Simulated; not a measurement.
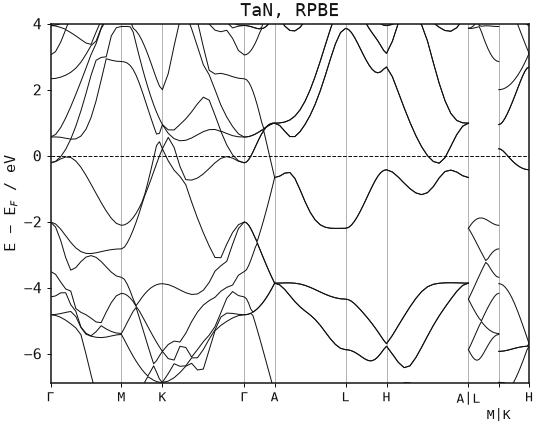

Describe the figure.

Band structure of NiAs-type TaN, space group P6_3/mmc (No. 194), 4 atoms in the cell (a = 2.922 Å, c = 5.917 Å (hexagonal axes)). RPBE, built-in PAW, no spin polarisation, no spin-orbit coupling, 10×10×5 k mesh, 420 eV cutoff, Fermi-Dirac smearing of 0.05 eV. Energies are counted from the Fermi level.

A metal: 4 bands cross the Fermi level along this path. Bands cross the Fermi level on Γ–M, M–K, K–Γ, Γ–A, H–A and K–H, and not on A–L, L–H and L–M. At H the nearest levels lie 0.43 eV below and 2.68 eV above the Fermi level.

Spin-orbit coupling is left out, which matters for Ta. The PAW data sets were made with another functional. The cell is at 4 GPa in this functional. The usual form of TaN is the ε phase (P-62m).

Cost: a run of the RPBE band structure behind this (4 atoms in its input) took 3.9 s (wall time) on one thread of Intel Xeon at 2.3 GHz, with a peak memory of 0.36 GiB. The host was shared, and the program was a development build.
